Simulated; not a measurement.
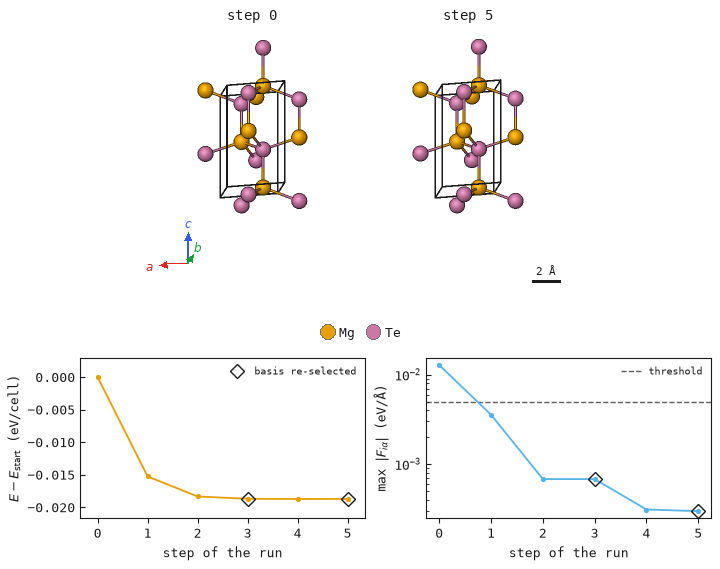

First and last geometry of a relaxation of solid MgTe (set up in P6_3mc), with the history of the run. The picture is a ball-and-stick view of the cell of the calculation, seen from a free direction.

Case: the second end member.

The calculation used an electronic-structure code, DFT PBE, scalar-relativistic, plane waves, PAW. Settings: plane-wave cutoff 420 eV; k-point mesh 6 × 6 × 4; occupations gaussian; smearing width 0.02 eV; no spin polarisation; cell and atoms relaxed; force threshold 0.005 eV/Å; at most 80 steps.

**Did the run converge, and what did it change?**

It converged. The energy falls by 18.7 meV per cell of the calculation in 3 accepted moves (5 points after the start). Largest force component: 0.013 eV/Å at the start, 0.0003 eV/Å at the end. The pressure goes from 1.27 to 0.00 GPa. The SCF was repeated twice at an unchanged geometry on a basis and grid sized afresh for the cell, which shifted the energy by 0.4 meV per cell of the calculation at most. The largest moves relative to the cell, 0.007 Å, are those of Mg and Te atoms. Largest moves by element: Mg 0.007 Å, Te 0.007 Å. The drawn cell changes as follows: a = b 4.545 → 4.609 Å (+1.4 %), c 7.449 → 7.499 Å (+0.7 %); the volume changes by +3.5 %. Near-neighbour distances that change, for instance: Mg–Te 2.790 → 2.823 Å. The space group stays P6_3mc (No. 186).

```json
{"step": "0", "E − E(0), meV/atom": "0.00", "largest force component, eV/Å": "0.0128", "pressure, GPa": "1.27", "volume, Å³/atom": "33.308", "note": ""}
{"step": "1", "E − E(0), meV/atom": "-3.81", "largest force component, eV/Å": "0.0036", "pressure, GPa": "-0.47", "volume, Å³/atom": "34.982", "note": ""}
{"step": "2", "E − E(0), meV/atom": "-4.58", "largest force component, eV/Å": "0.0007", "pressure, GPa": "-0.03", "volume, Å³/atom": "34.517", "note": ""}
{"step": "3", "E − E(0), meV/atom": "-4.67", "largest force component, eV/Å": "0.0007", "pressure, GPa": "-0.03", "volume, Å³/atom": "34.517", "note": "same geometry, new basis"}
{"step": "4", "E − E(0), meV/atom": "-4.67", "largest force component, eV/Å": "0.0003", "pressure, GPa": "0.00", "volume, Å³/atom": "34.487", "note": ""}
{"step": "5", "E − E(0), meV/atom": "-4.67", "largest force component, eV/Å": "0.0003", "pressure, GPa": "0.00", "volume, Å³/atom": "34.487", "note": "same geometry, new basis"}
```

The PBE cell relaxation behind this (4 atoms in its input) needed 29 s (wall time) on 2 threads of Arm Neoverse V1, with a peak memory of 0.4 GiB. The command was `dft run input.yaml --threads 2 --pin off --max-ram 5120MiB --backend cpu --events-out ev --progress --plain --runs-dir out`. The host was shared, so the time is rough. The program was a development build.
